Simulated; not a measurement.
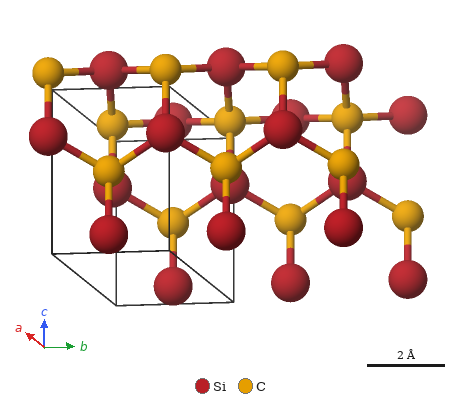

The starting point is a symmetric starting cell of SiC. The picture is a ball-and-stick view of the cell of the calculation, repeated 2 × 3 × 1 with one cell outlined, seen from a free direction.

These are results of DFT PBE, scalar-relativistic, plane waves, PAW, not measurements. (plane-wave cutoff 420 eV; k-point mesh 12 × 12 × 6; occupations gaussian; smearing width 0.02 eV; no spin polarisation)

Now this is done to it. The cell is strained by +7.7 % along c and +1.7 % across it (volume +11.5 %) and atoms are displaced by 0.27 Å relative to the cell. No relaxation follows. The starting cell wasn't computed here and needn't be at equilibrium, so pressure and forces aren't due to the change alone.

### What does the calculation give for the changed structure?

Among the bonded contacts that change: C–Si 1.943 → 1.555 Å, C–Si 1.868 → 2.149 Å. The space group stays P6_3mc (No. 186). The pressure is 8.1 GPa (not all of it need come from the change, since the unchanged cell can be under pressure at this level too). The principal stresses (compression positive) are 42.7 GPa along c and −9.1 GPa across it. The largest forces, 13 eV/Å, act on Si and C. The forces point straight back along the displacements (cosine −1.00).

The changed structure in the same view:

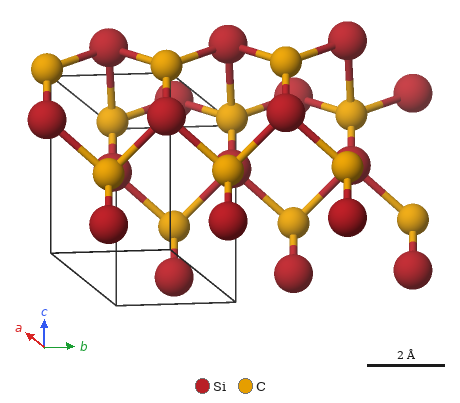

The PBE single point behind this (4 atoms in its input) took 3.9 s on one thread (processor not recorded). The program was a development build.
